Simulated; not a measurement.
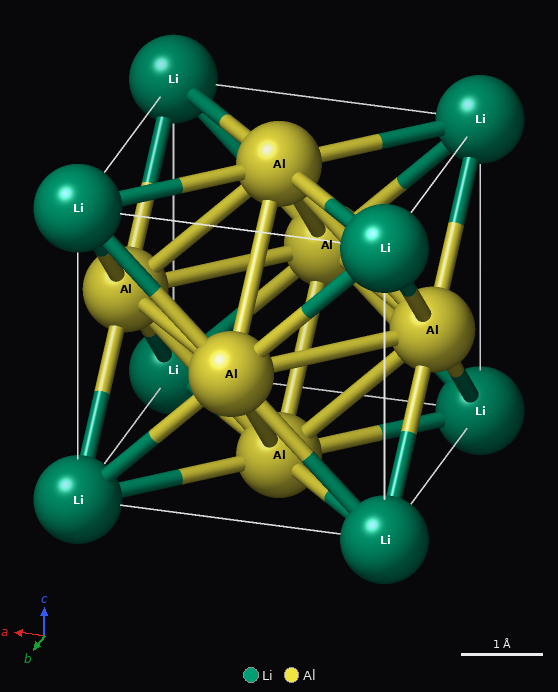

Reference structure: a symmetric starting cell of LiAl3. Style: ball-and-stick. Shown: the cell of the calculation, from a free direction.

Method: DFT PBE, scalar-relativistic, plane waves, PAW. (plane-wave cutoff 420 eV; k-point mesh 10 × 10 × 10; occupations gaussian; smearing width 0.1 eV; no spin polarisation)

Now this is done to it. All lengths are scaled by −2.6 % (volume −7.6 %), the atoms keeping their fractional coordinates. No relaxation follows. The starting cell wasn't computed here and needn't be at equilibrium, so pressure and forces aren't due to the change alone.

### What is the effect?

The pressure is 8.1 GPa (not all of it need come from the change, since the unchanged cell can be under pressure at this level too). All forces vanish by symmetry. Near-neighbour distances before and after: Al–Li 2.825 → 2.753 Å, Al–Al 2.825 → 2.753 Å. The space group stays Pm-3m (No. 221).

The changed structure in the same view:

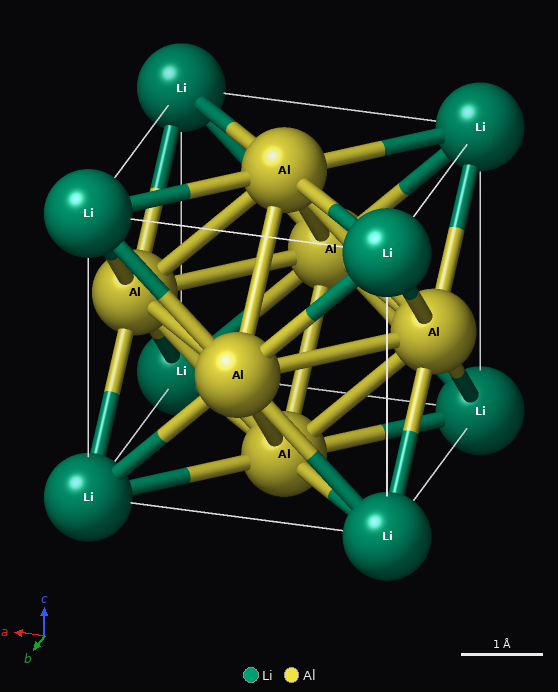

The PBE single point behind this (4 atoms in its input) needed 11 s on one thread (processor not recorded). The command was `dft run input.yaml --threads 1 --pin off --max-ram 1331MiB --backend cpu --events-out ev --progress --plain --runs-dir out`. The program was a development build.
